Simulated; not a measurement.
Cell and atoms:

```yaml
crystal:
  lattice:
    - [7.95945, 0.00000, 0.00000]
    - [0.00000, 7.95945, 0.00000]
    - [0.00000, 0.00000, 7.95945]
  atoms:
    - { symbol: Ti, position: [0.75000, 0.75000, 0.25000] }
    - { symbol: Ti, position: [0.25000, 0.25000, 0.25000] }
    - { symbol: Ti, position: [0.25000, 0.75000, 0.75000] }
    - { symbol: Ti, position: [0.25000, 0.75000, 0.25000] }
    - { symbol: Al, position: [0.50000, 0.50000, 0.24965] }
    - { symbol: Al, position: [0.50000, 0.50000, 0.75035] }
    - { symbol: Al, position: [0.00000, 0.50000, 0.75000] }
    - { symbol: Al, position: [0.00000, 0.50000, 0.25000] }
    - { symbol: Al, position: [0.50000, 0.24965, 0.50000] }
    - { symbol: Al, position: [0.50000, 0.25000, 0.00000] }
    - { symbol: Al, position: [0.50000, 0.75035, 0.50000] }
    - { symbol: Al, position: [0.00000, 0.25000, 0.50000] }
    - { symbol: Al, position: [0.24965, 0.50000, 0.50000] }
    - { symbol: Al, position: [0.25000, 0.50000, 0.00000] }
    - { symbol: Al, position: [0.75000, 0.50000, 0.00000] }
    - { symbol: Al, position: [0.75035, 0.50000, 0.50000] }
    - { symbol: H, position: [0.50000, 0.50000, 0.50000] }
    - { symbol: Ti, position: [0.25000, 0.25000, 0.75000] }
    - { symbol: Ti, position: [0.75000, 0.75000, 0.75000] }
    - { symbol: Ti, position: [0.75000, 0.25000, 0.25000] }
    - { symbol: Ti, position: [0.75000, 0.25000, 0.75000] }
    - { symbol: Al, position: [0.00000, 0.00000, 0.74965] }
    - { symbol: Al, position: [0.00000, 0.00000, 0.25035] }
    - { symbol: Al, position: [0.50000, 0.00000, 0.25000] }
    - { symbol: Al, position: [0.50000, 0.00000, 0.75000] }
    - { symbol: Al, position: [0.00000, 0.74965, 0.00000] }
    - { symbol: Al, position: [0.00000, 0.75000, 0.50000] }
    - { symbol: Al, position: [0.00000, 0.25035, 0.00000] }
    - { symbol: Al, position: [0.50000, 0.75000, 0.00000] }
    - { symbol: Al, position: [0.74965, 0.00000, 0.00000] }
    - { symbol: Al, position: [0.75000, 0.00000, 0.50000] }
    - { symbol: Al, position: [0.25000, 0.00000, 0.50000] }
    - { symbol: Al, position: [0.25035, 0.00000, 0.00000] }
    - { symbol: H, position: [0.00000, 0.00000, 0.00000] }
```

### Summarise the structure in words.

The stoichiometry is Ti4Al12H. Its lattice is body-centred cubic, its space group Im-3m (No. 229). It has 34 atoms to the cell (8 Ti, 24 Al, 2 H). The neighbours of Ti are twelve Al in a cuboctahedral arrangement at 2.81 Å. The H atoms are each bonded to six Al in an octahedral arrangement at 1.99 Å. The bonds build a three-dimensional framework.

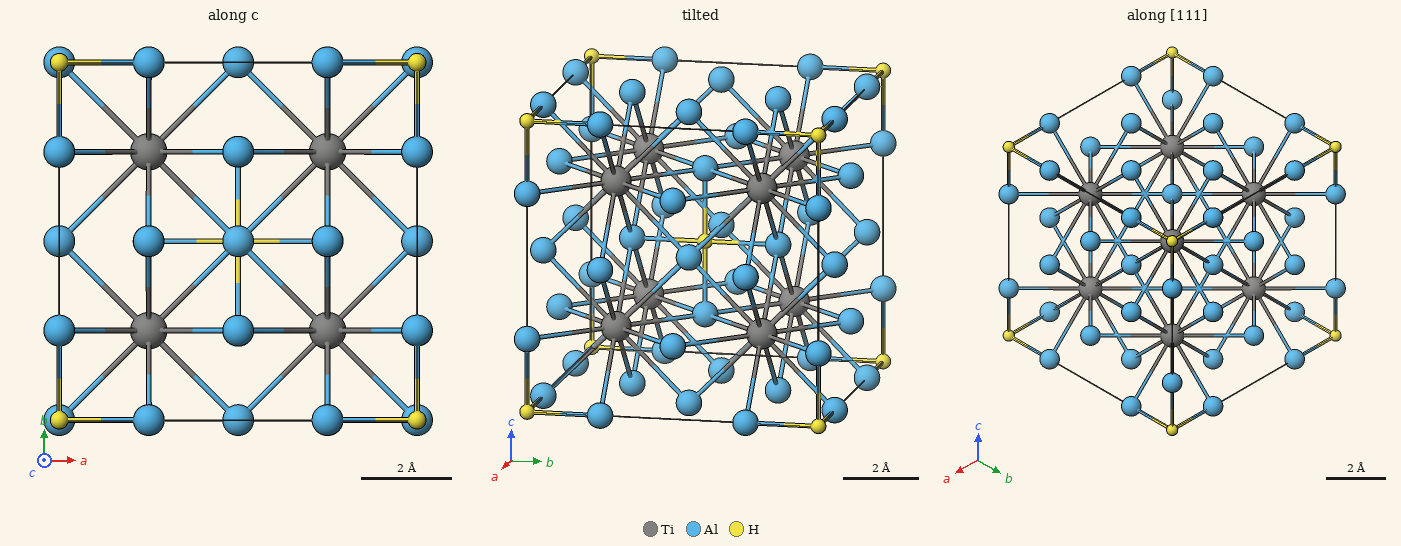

Ball-and-stick drawing of the structure, looking along the c axis, slightly off an axis and along [111]. Atoms at the boundary of the conventional unit cell (the box) are drawn once for each face, edge or corner they touch.

Its origin is a structure listed in the Materials Project, repeated into a supercell with a point defect put in. Later steps of the study changed the cell or its atoms. It was set up as input for a calculation with the program.

The PBE path search behind this (17 atoms in its input) lasted 3.2 min of wall time on 4 threads of AMD EPYC 9R45 (Zen 5), with a peak memory of 2.5 GiB. Launch command: `dft run input.yaml --threads 4 --pin off --max-ram 10240MiB --backend cpu --events-out ev --progress --plain --runs-dir out`. The host was shared with other jobs. The program was a development build.
